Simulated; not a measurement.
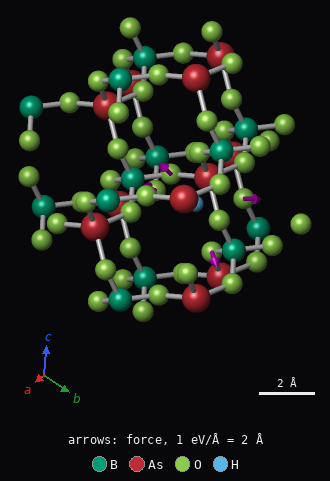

Starting geometry of a defect cell of composition B8As8HO32 with the computed forces as purple arrows. The picture is a ball-and-stick view of the atoms within 5.8 Å of the atom that moves most (axes of the cell of the calculation), seen slightly off an axis.

Case: H interstitial, charge +0, atoms relaxed at the host's cell.

Level of theory: DFT PBE, scalar-relativistic, plane waves, PAW. (plane-wave cutoff 420 eV; k-point mesh 2 × 2 × 2; occupations gaussian; smearing width 0.01 eV; collinear spin; atoms relaxed in a fixed cell; force threshold 0.025 eV/Å; at most 45 steps)

Question: Is this structure relaxed? If not, where do the atoms go?

Answer: It isn't relaxed: the largest force vector, on O atoms, is 0.39 eV/Å. The final displacements follow the starting forces only in part (cosine between the two patterns 0.57). After 3 geometry steps the energy has fallen by 66.1 meV per cell of the calculation. Largest force component: 0.27 eV/Å at the start, 0.021 eV/Å at the end. The largest moves, 0.10 Å, are those of O atoms. By element the largest moves are O 0.10 Å, B 0.04 Å, As 0.03 Å. H stays in place. The lattice vectors keep their values. Among the angles between lasting bonds that change: O–As–O 106.5° → 104.4°.

The PBE relaxation behind this (49 atoms in its input) took 97 s on 4 threads (processor not recorded). Launch command: `dft run input.yaml --threads 4 --pin off --max-ram 6144MiB --backend cpu --events-out ev --progress --plain --runs-dir out`. The program was a development build.
